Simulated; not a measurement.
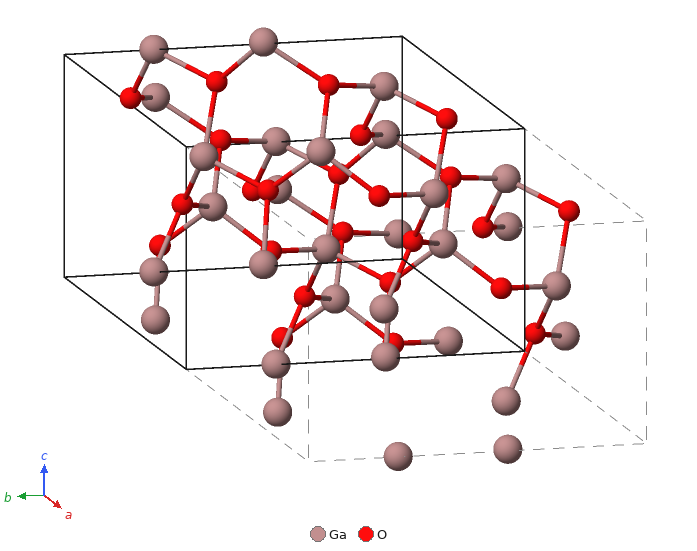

A ball-and-stick rendering, viewed from a general direction. The conventional unit cell (solid box) is repeated to 2×1×1 cells.

Ga$_{2}$O$_{3}$, space group Cc (No. 9), a = 5.66 Å, b = 9.96 Å, c = 5.45 Å, α = 90.00°, β = 109.68°, γ = 90.00°.

Results below were computed with DFT PBE, scalar-relativistic, plane waves, PAW; the settings were an energy cutoff of 420 eV, k-points about 0.22 Å⁻¹ apart, Gaussian smearing of 0.02 eV, no spin polarisation.

> Predict the gap.

A semiconductor at this level, with a gap of 1.95 eV.

> What pressure does the cell stand under at this volume?

The computed pressure is 0.0 GPa, close to zero.

Provenance: a structure as deposited in the Crystallography Open Database, with elements exchanged, so it need not be a known form of the compound. Earlier steps of the study may have refined or changed the cell and positions. It was the input of a calculation with the program.

Timing: the run behind this (10 atoms in its input, 2 SCF iterations) took 71 s on 2 threads of Arm Neoverse V1, with a peak memory of 0.62 GiB. The host was shared with other jobs. The program was a development build.
